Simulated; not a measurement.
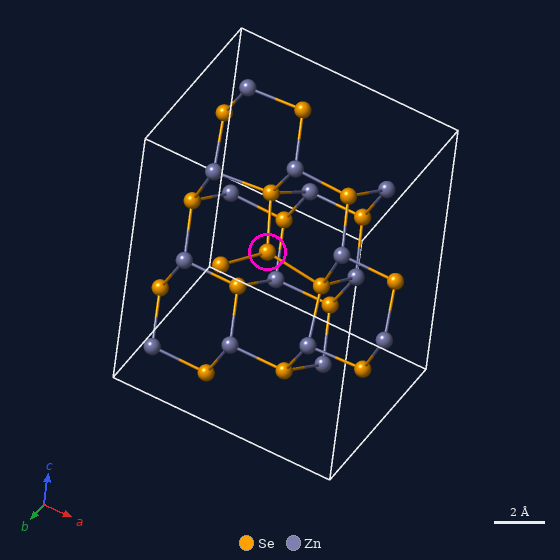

Crystal structure, ball-and-stick style, seen from a general direction. The edges of the supercell are marked. The host is ZnSe, in a cell of 32 sites, and the cell carries a charge of +1. A ring marks the defect's site.

Q: What defect is present?

A: Selenium on a zinc site (an antisite). It is bonded to three Se in a trigonal planar arrangement at about 2.6 Å.

Calculation details: DFT PBE, scalar-relativistic, plane waves, PAW; cutoff 420 eV, a 2×2×2 k-point grid, Gaussian smearing of 0.01 eV, collinear spins.

Q: Is the defect spin-polarised?

A: Yes, a net moment of 1.0 μB per cell in this solution.

The atoms were relaxed in the host's cell with DFT PBE, scalar-relativistic, plane waves, PAW.

The PBE relaxation behind this (32 atoms in its input) took 8 min of wall time on 4 threads of Arm Neoverse V2, with a peak memory of 4.2 GiB. The machine was shared, and the program was a development build.
